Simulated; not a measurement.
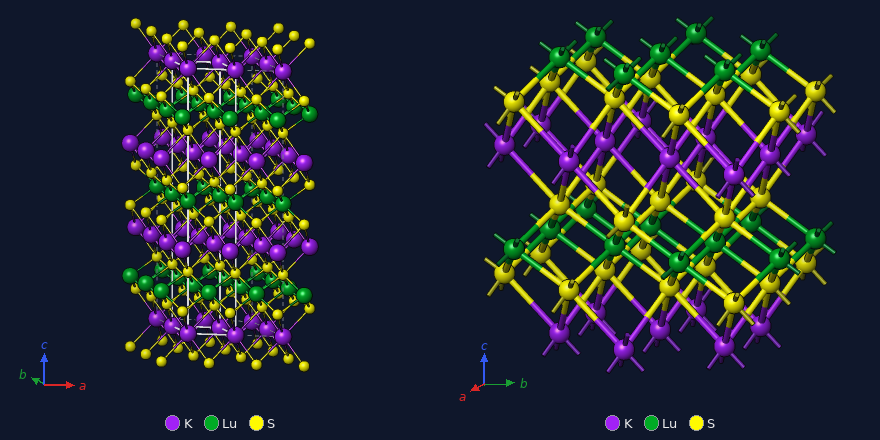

Left: the structure. Right: its underlying net. Nodes are coloured by element. Short stubs are edges that leave the cut-out.

System KLuS₂ (space group R-3m, No. 166); source of the atomic positions: a calculation's input that goes back to an entry of the Crystallography Open Database (an earlier step may have relaxed or displaced it).

Bonds are taken as K–S below 3.6 Å and Lu–S below 3 Å. Atoms with one bond or none are removed and atoms with two bonds are replaced by edges, until no such atom is left.

The result is a uninodal 6-connected, three-periodic net: K, Lu and S are 6-connected nodes. It is the pcu net, known from NaCl, ReO3 and the B-X framework of perovskite. It is a single net, without interpenetration.

| node | links | point symbol | coordination sequence |
| --- | --- | --- | --- |
| K, Lu and S | 6 | 4¹²·6³ | 6 18 38 66 102 146 198 258 |

A run of the PBE single point behind this (4 atoms in its input) took 2.8 s (wall time) on 4 threads of Arm Neoverse N1, with a peak memory of 0.44 GiB. The host was shared, so the time is rough. The program was a development build.
